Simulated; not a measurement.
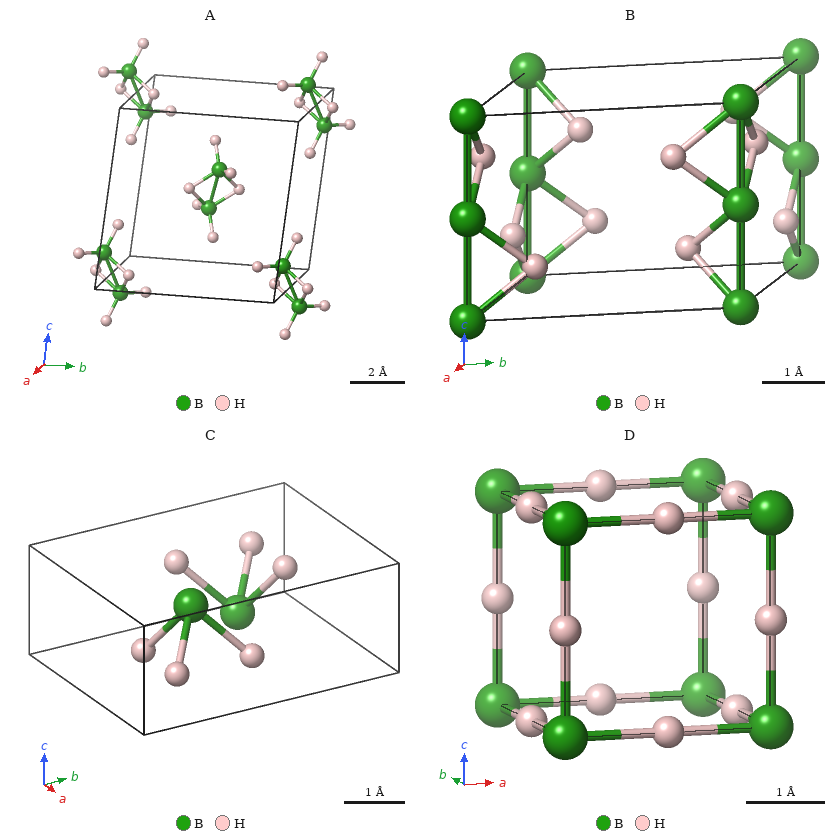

Four structures of BH$_{3}$, each relaxed to rest (conventional cells in solid outline, small ones repeated, each panel with its own scale). Method: DFT PBE, scalar-relativistic, plane waves, PAW, without spin polarisation.

What are the structures shown?

Answer. A: 16 atoms a cell on a primitive monoclinic lattice, P2_1/c; B: 8 atoms a cell on a primitive hexagonal lattice, P6_3/mcm; C: 8 atoms a cell on a primitive hexagonal lattice, P6_3/mmc; D: ReO₃ type, Pm-3m.

Rank them by energy, lowest first.

Answer. A, then D (+481 meV/atom), B (+540 meV/atom) and C (+730 meV/atom), energies at zero smearing.

Collect the results in a table.

Answer.
| panel | structure | E − E(lowest) (meV/atom) | volume (Å³/atom) | gap (eV) |
| --- | --- | --- | --- | --- |
| A | P2_1/c | 0 | 12.5 | 5.50 |
| D | Pm-3m | 481 | 5.5 | metal |
| B | P6_3/mcm | 540 | 7.8 | 0.48 |
| C | P6_3/mmc | 730 | 8.2 | metal |

Some of these may be structure types tried for this composition rather than known phases, and the most stable form need not be among them. Gaps are taken on the k-mesh, the band path or extra points of each run.

Run times: 4 timed runs behind this (PBE cell relaxation; inputs of 4 to 16 atoms) took 4.2 to 68 s of wall time each, on one thread of Intel Xeon 6975P-C (Granite Rapids). Launch command: `dft run input.yaml --threads 1 --pin off --max-ram 2560MiB --backend cpu --events-out ev --progress --plain --runs-dir out`. The hosts were shared with other jobs. The program was a development build.
